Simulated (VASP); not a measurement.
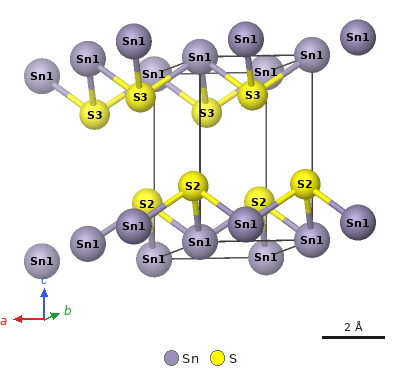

Starting structure of a crystal of SnS2 (set up in P-3m1). A ball-and-stick model of the cell of the calculation, repeated 2 × 2 × 1 with one cell outlined, seen from a free direction.

The run lets the atoms move in a fixed cell.

These are results of Kohn-Sham DFT of a periodic cell, rev-vdW-DF2, VASP PAW PBE potentials, recommended in VASP 6.6.1, not measurements.

Input file:
```
PREC = Accurate
ENCUT = 520
EDIFF = 1E-7
ISMEAR = 0
SIGMA = 0.05
LREAL = False
LASPH = True
NELM = 60
ALGO = Fast
ISIF = 2
LWAVE = False
LCHARG = False
GGA = MK
LUSE_VDW = True
AGGAC = 0.0
PARAM1 = 0.1234
PARAM2 = 0.711357
ZAB_VDW = -1.8867
IBRION = 2
NSW = 60
EDIFFG = -0.02
KPAR = 2
```

Run as
```bash
cat potpaw_PBE.64/Sn_d/POTCAR potpaw_PBE.64/S/POTCAR > POTCAR
mpirun -np 2 vasp_std > vasp.out
```

The structure:
```
CELL_PARAMETERS angstrom
3.63900 0.00000 0.00000
-1.81950 3.15147 0.00000
0.00000 0.00000 6.06164
ATOMIC_POSITIONS crystal
Sn 0.00000 0.00000 0.00000
S 0.33333 0.66667 0.24201
S 0.66667 0.33333 0.75799
```

### What does the optimiser find from here?

The largest moves, 0.036 Å, are those of S2 and S3. S2 goes along +c. Sn stays in place. The cell doesn't change. Near-neighbour distances that change, for instance: Sn1–S2 2.562 → 2.583 Å. The space group stays P-3m1 (No. 164). Over 2 geometry steps the energy falls by 4.6 meV per atom. Largest force component: 0.4 eV/Å at the start, 0.0076 eV/Å at the end.

History of the run:

| step | E − E(0), meV/atom | largest force component, eV/Å |
| --- | --- | --- |
| 0 | 0.00 | 0.3958 |
| 1 | -3.64 | 0.1779 |
| 2 | -4.58 | 0.0076 |

Timing: the rev-vdW-DF2 relaxation behind this (3 atoms in its input) needed 5.8 min (wall time) on 2 MPI ranks of Intel Xeon Platinum 8488C (Sapphire Rapids). The host was shared with other jobs, which can slow a run.
